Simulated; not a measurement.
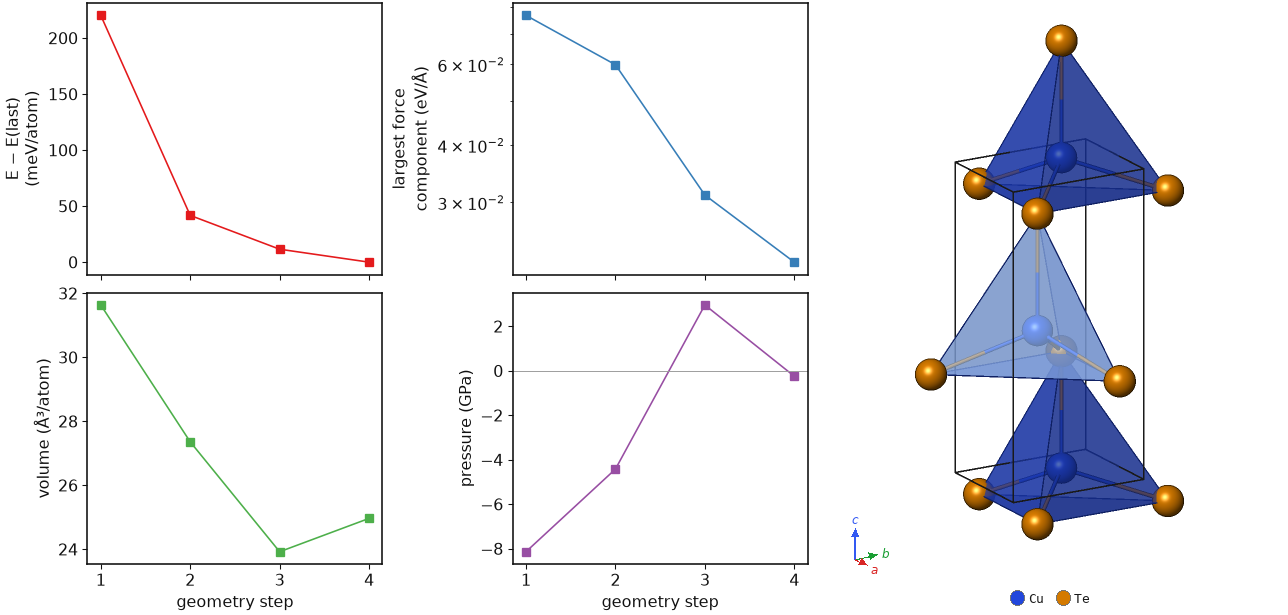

Beside the plot: the structure at the start.

History of a geometry optimisation. CuTe (P6_3mc, 4 atoms in the cell); DFT r2SCAN, scalar-relativistic, plane waves, PAW; cutoff 500 eV, 6×6×4 k-mesh, Gaussian smearing of 0.1 eV. Atoms and cell relax. A closing SCF on a freshly chosen basis isn't drawn.

The optimisation met its thresholds at geometry 4, counting the start as the first. The energy fell by about 220 meV/atom from the first step to the last. The largest force component goes from about 0.077 eV/Å at the start to 0.022 eV/Å at the end. The volume shrinks from 31.6 to 25.0 Å³ per atom (−21 %), overshooting to 23.9 at step 3, as the pressure goes from −8.1 GPa to −0.24 GPa.

Cost: the r2SCAN cell relaxation behind this (4 atoms in its input) needed 59 s (wall time) on one thread of Intel Xeon 6975P-C (Granite Rapids), with a peak memory of 0.72 GiB. The host was shared with other jobs. The program was a development build.
